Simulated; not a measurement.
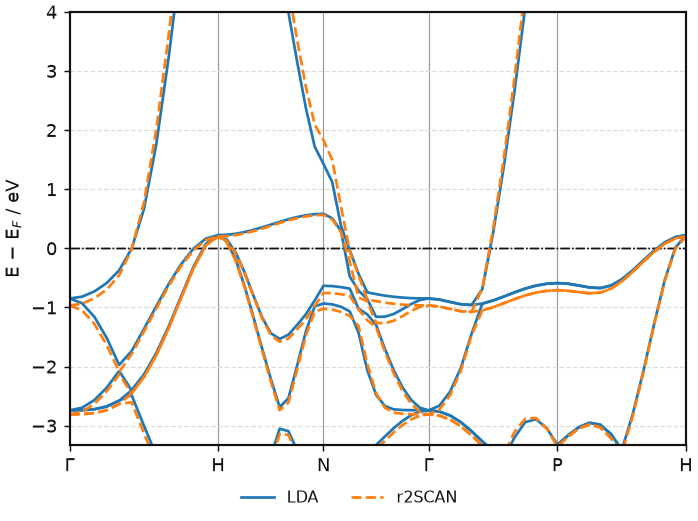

Band structures of bcc Pd, space group Im-3m (No. 229), 1 atom in the primitive cell (cubic a = 3.145 Å), by two methods on the same cell. Each is counted from its own Fermi level.

**How do the methods compare?**

Both give a metal. Levels within 1 eV of the Fermi level in either run differ by 0.07 eV on average and by 0.33 eV at most (between N and Γ).

Settings. LDA: all-electron LAPW, no spin polarisation, no spin-orbit coupling, 12×12×12 k mesh, Fermi-Dirac smearing of 0.05 eV. r2SCAN: all-electron LAPW, no spin polarisation, no spin-orbit coupling, 12×12×12 k mesh, Fermi-Dirac smearing of 0.05 eV.

The cell is at −6 GPa in r2SCAN and −15 GPa in LDA. This isn't the form of Pd at room conditions, which is fcc.

Time and hardware: of two timed runs behind this, the shorter took 9.2 s of wall time and the longer 11 s, on one thread of AMD EPYC 7R43 (Zen 3) or Arm Neoverse V1. The hosts were shared, and the program was a development build.
